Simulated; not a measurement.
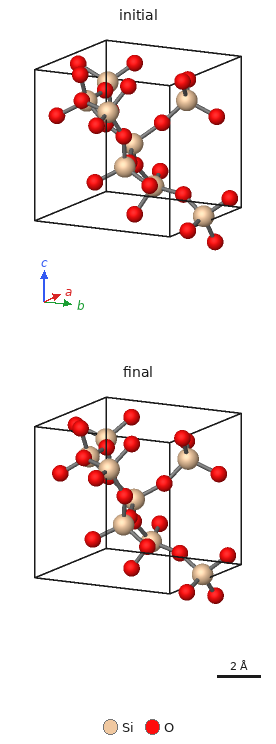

The structure of crystalline SiO2 (set up in P2_12_12_1) before (top) and after (bottom) a relaxation, at one scale.

Style: ball-and-stick. Shown: the cell of the calculation, from a free direction.

Case: the database's cell, atoms relaxed.

The calculation used DFT r2SCAN, scalar-relativistic, plane waves, PAW. Set-up: plane-wave cutoff 500 eV; k-point mesh 4 × 4 × 4; occupations gaussian; smearing width 0.02 eV; no spin polarisation; atoms relaxed in a fixed cell; force threshold 0.01 eV/Å; at most 40 steps.

### Summarise the run.

The run was cut off at its time limit before the relaxation converged, so the last structure is only a point on the way. The largest moves, 0.28 Å, are those of O atoms. By element the largest moves are O 0.28 Å, Si 0.13 Å. The cell stays as it was. Near-neighbour distances that change, for instance: O–Si 1.704 → 1.609 Å, O–Si 1.555 → 1.608 Å, O–Si 1.660 → 1.609 Å, O–Si 1.571 → 1.613 Å. Bond angles that change, for instance: Si–O–Si 171.9° → 162.2°, Si–O–Si 152.3° → 160.5°, Si–O–Si 151.4° → 148.1°. The space group stays P2_12_12_1 (No. 19). Over 9 accepted moves (11 points after the start) the energy falls by 1.126 eV per cell of the calculation. The largest force component goes from 2.6 to 0.021 eV/Å. The line search rejected the trial step at point 5 of the run, counted from 0. 1 step only repeated the SCF at the same geometry. The forces were under the threshold at step 3 (counted from 0), but the run went on from there. Cost: 11 min on 4 threads of Arm Neoverse V1, with other jobs on the host, peak memory 2.1 GiB.
